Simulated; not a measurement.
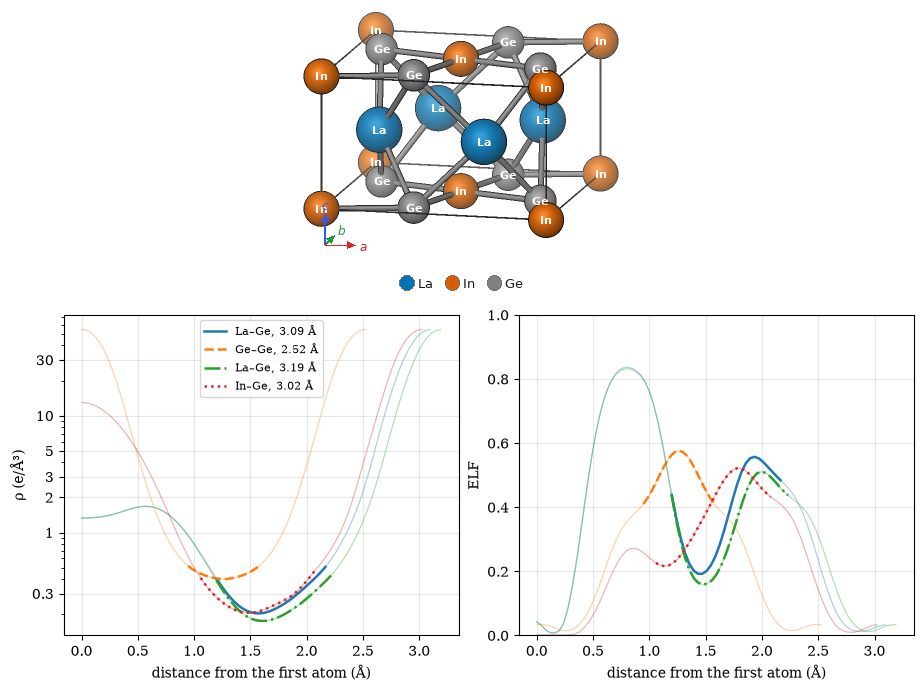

Figure 1: La₂InGe₂. Valence electron density and electron localisation function along straight lines between neighbouring atoms. Thin, pale parts lie inside the atomic spheres. The structure is drawn too.

Space group P4/mbm; a structure from a database of computed crystals, not necessarily the ambient phase.

Computed with DFT PBEsol, scalar-relativistic, plane waves, PAW.

The density is the valence pseudo-density of a PAW calculation; it isn't the true density close to the nuclei.

```cif
data_structure
_symmetry_space_group_name_H-M 'P 1'
_symmetry_Int_Tables_number 1
_cell_length_a 7.5614
_cell_length_b 7.5614
_cell_length_c 4.4239
_cell_angle_alpha 90.000
_cell_angle_beta 90.000
_cell_angle_gamma 90.000
_cell_volume 252.94
loop_
_atom_site_label
_atom_site_type_symbol
_atom_site_fract_x
_atom_site_fract_y
_atom_site_fract_z
_atom_site_occupancy
La1 La 0.32037 0.82037 0.50000 1
La2 La 0.82037 0.67963 0.50000 1
La3 La 0.17963 0.32037 0.50000 1
La4 La 0.67963 0.17963 0.50000 1
In1 In 0.00000 0.00000 0.00000 1
In2 In 0.50000 0.50000 0.00000 1
Ge1 Ge 0.38200 0.11800 0.00000 1
Ge2 Ge 0.88200 0.38200 0.00000 1
Ge3 Ge 0.11800 0.61800 0.00000 1
Ge4 Ge 0.61800 0.88200 0.00000 1
```

Q: What can be read from the curves?

A: La–Ge (3.09 Å): ρ is about 0.2 e/Å³ halfway; the ELF peaks at about 0.55 in the valence shell of Ge, 1.2 Å from its nucleus, and drops to about 0.20 between the two atoms (no localised pair shows between them).
Ge–Ge (2.52 Å): ρ at the midpoint is about 0.4 e/Å³; the ELF reaches about 0.60 near the midpoint.
La–Ge (3.19 Å): the density is about 0.18 e/Å³ at the midpoint; the ELF peaks at about 0.50 in the valence shell of Ge, 1.2 Å from its nucleus, and drops to about 0.15 between the two atoms; no localised pair shows between them.
In–Ge (3.02 Å): the density is about 0.21 e/Å³ at the midpoint; the ELF is about 0.40 at the midpoint: no localised pair shows between them.

The run behind this (10 atoms in its input) took 45 s of wall time on 4 threads of Arm Neoverse N1, with a peak memory of 1.2 GiB. Command: `dft run input.yaml --threads 4 --pin off --max-ram 10240MiB --backend cpu --events-out ev --progress --plain --runs-dir out`. The host was shared with other jobs. The program was a development build.
